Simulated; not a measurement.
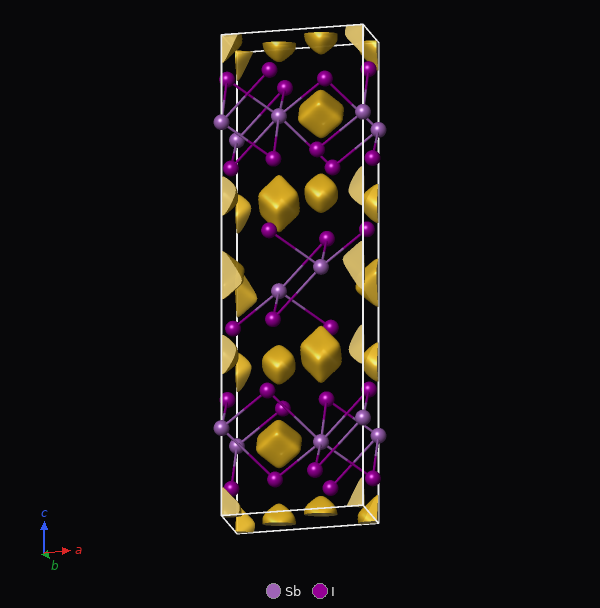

Bond-valence mismatch map for Li+ in SbI3 (R-3, No. 148): the yellow surface encloses the points where |V − 1| < 0.6 v.u. (1×1×1 cells, view from a free direction). Pale faces close the region where the drawn box cuts it.

At each point the valence sum V of a Li+ ion is computed from the anions within 5 Å (s = exp((R0 − d)/b), R0 fitted to published crystal structures with b = 0.37 Å; R0: Li+–I 2.334 Å). Points too close to the other cations are excluded (2.0 Å from Sb). Li+ is a guest here, not part of the formula. This is an empirical screen for pathways, not an energy calculation.

The cell is taken from a calculation's input that goes back to an entry of the Crystallography Open Database (an earlier step may have relaxed or displaced it).

```xyz
24
Lattice="7.4800 0.0000 0.0000 -3.7400 6.4779 0.0000 0.0000 0.0000 20.9000" Properties=species:S:1:pos:R:3 pbc="T T T"
Sb    0.0000    0.0000    3.8038
Sb    3.7400    2.1593    3.1629
I     1.2847    2.1992    1.6825
I     4.9331    0.0130    1.6825
I     5.0022    4.2657    1.6825
I    -1.2847    6.4379    5.2842
I    -1.1931    2.1463    5.2842
I     2.4777    4.3715    5.2842
Sb    3.7400    2.1593   10.7705
Sb    0.0000    4.3186   10.1295
I    -2.4553    4.3585    8.6491
I     1.1931    2.1722    8.6491
I     1.2622    6.4250    8.6491
I     6.1953    2.1193   12.2509
I     2.5469    4.3056   12.2509
I     2.4777    0.0529   12.2509
Sb    0.0000    4.3186   17.7371
Sb    0.0000    0.0000   17.0962
I     5.0247    0.0399   15.6158
I     4.9331    4.3315   15.6158
I     1.2622    2.1064   15.6158
I     2.4553    4.2786   19.2176
I    -1.1931    6.4649   19.2176
I    -1.2622    2.2122   19.2176
```

Q: How are the low-mismatch regions connected?

A: No path at this level: the regions are isolated pockets that do not connect across cells.

Q: At which mismatch do paths open?

A: No path opens below 0.7 v.u. These are grid estimates, good to about 0.1 v.u.

The PBE+D3(BJ) single point behind this (16 atoms in its input) was stopped at its time limit after 57 s of wall time on 4 threads (processor not recorded). Command: `dft run input.yaml --threads 4 --pin off --max-ram 5120MiB --backend cpu --events-out ev --progress --plain --runs-dir out`. The program was a development build.
